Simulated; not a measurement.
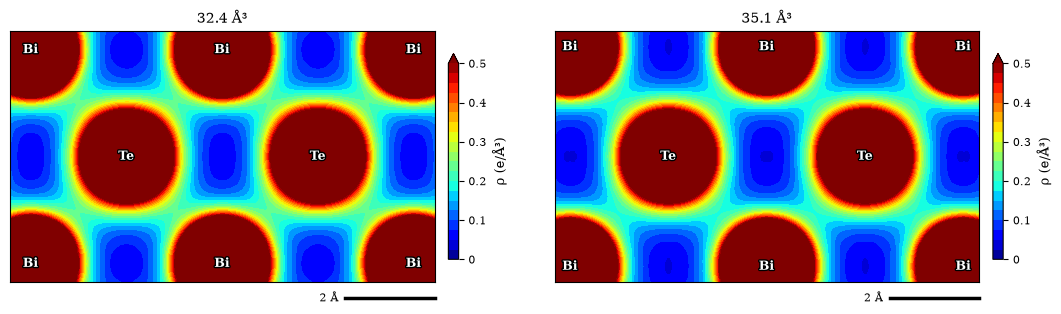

BiTe. The valence pseudo-density of cells scaled evenly to different volumes (given per atom above each panel), on the (110) plane of each (indices in the axes of the cell below), at one length scale and on one colour scale.

A structure from a database of computed crystals, not necessarily the ambient phase.

The calculation used Kohn-Sham DFT of a periodic cell, PBE0, built-in PAW.

Core electrons are frozen (PAW), and the valence fields are smoothed inside the atomic spheres.

The largest cell:

```
Bi Te
1.0
     2.45459    1.41716    3.36095
    -2.45459    1.41716    3.36095
     0.00000   -2.83432    3.36095
Bi Te
1 1
Direct
  0.50000 0.50000 0.50000
  0.00000 0.00000 0.00000
```

| volume (Å³/atom) | Bi–Te contact in the plane (Å) | ρ at its midpoint (e/Å³) | pressure (GPa) | 
| --- | --- | --- | --- |
| 32.38 | 3.208 | 0.226 | 0.3 | 
| 33.72 | 3.252 | ? | ? | 
| 35.07 | 3.295 | 0.200 | −3.6 | 

### What values belong in the row with question marks?

Over the known rows ln ρ falls by 1.40 per Å of Bi–Te distance (the line through the two), which gives 0.212 e/Å³ at 3.252 Å; the calculation gives 0.212 e/Å³. For the pressure, a straight line in volume between the neighbouring rows gives −1.6 GPa; the calculation gives −1.9.

Time and hardware: 3 timed runs behind this (PBE0 single point; inputs of 2 atoms) took 72 to 79 s of wall time each, on 2 threads of Intel Xeon at 2.5 GHz (Skylake/Cascade Lake). Launch command: `dft run input.yaml --threads 2 --pin off --max-ram 5632MiB --backend cpu --events-out ev --progress --plain --runs-dir out`. The hosts were shared with other jobs. The program was a development build.
